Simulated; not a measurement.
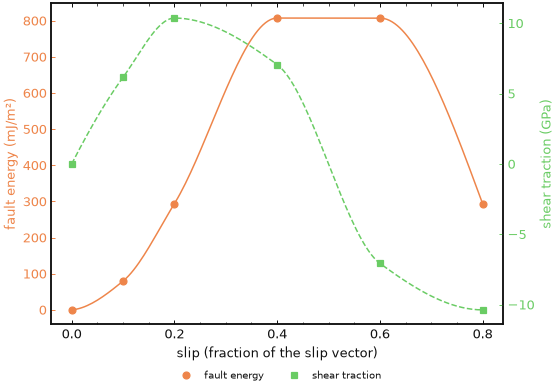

The picture above shows the fault energy and shear traction against slip for Cu, space group P6_3/mmc (No. 194).

Starting cell:
```yaml
crystal:
  lattice:
    - [1.26030, -2.18290, 0.00000]
    - [0.00000, 0.00000, -4.11652]
    - [7.56177, 4.36579, 0.00000]
  atoms:
    - { symbol: Cu, position: [0.50000, 0.75000, 0.83333] }
    - { symbol: Cu, position: [0.00000, 0.75000, 0.08333] }
    - { symbol: Cu, position: [0.50000, 0.75000, 0.33333] }
    - { symbol: Cu, position: [0.00000, 0.75000, 0.58333] }
    - { symbol: Cu, position: [0.00000, 0.25000, 0.91667] }
    - { symbol: Cu, position: [0.50000, 0.25000, 0.16667] }
    - { symbol: Cu, position: [0.00000, 0.25000, 0.41667] }
    - { symbol: Cu, position: [0.50000, 0.25000, 0.66667] }
```

Calculation: rigid slide of a crystal across a plane by tilting cell vector c, one fault a cell, unrelaxed, by plane-wave density functional theory with PAW datasets, free energies less that of the undisturbed cell; scalar-relativistic. Level: PBEsol, no spin polarisation.

```json
{"setting": "wave cutoff", "value": "420 eV"}
{"setting": "k mesh", "value": "23×14×7"}
{"setting": "occupations", "value": "Gaussian"}
{"setting": "smearing width", "value": "0.15 eV"}
{"setting": "k shift", "value": "(0, 0, 0) (mesh steps)"}
{"setting": "start", "value": "relaxed"}
{"setting": "height of the cut", "value": "0 (fraction of cell vector c)"}
{"setting": "slip vector", "value": "(1, 0) (multiples of cell vectors a and b)"}
```

The points at slip 0.6 and 0.8 follow from computed ones by symmetry.

Q: How high is the barrier to slip, and is there a metastable fault?

A: The highest fault energy among the points, a lower bound to the barrier to rigid slip along this vector, is 807 mJ/m² at slip 0.4; no local minimum, hence no metastable fault, shows among the points.

Q: Read off the course of the shear traction.

A: It goes from 0.00 GPa at slip 0.0 to −10.37 GPa at 0.8, not monotonically, with a high of 10.37 GPa at 0.2.

The computed values:

| slip (fraction of the slip vector) | fault energy (mJ/m²) | shear traction (GPa) |
| --- | --- | --- |
| 0.0 | 0.0 | 0.00 |
| 0.1 | 79.7 | 6.16 |
| 0.2 | 293.9 | 10.37 |
| 0.4 | 807.4 | 7.06 |
| 0.6 | 807.4 | −7.06 |
| 0.8 | 293.9 | −10.37 |

Cost: 4 of the runs behind this (PBEsol single point; inputs of 8 atoms) took 69 s to 2.4 min of wall time each, on 2 threads of Intel Xeon Platinum 8259CL (Skylake/Cascade Lake). Launch command: `dft run input.yaml --threads 2 --pin off --max-ram 5120MiB --backend cpu --events-out ev --progress --plain --runs-dir out`. The hosts were shared, so the times are rough. The program was a development build.
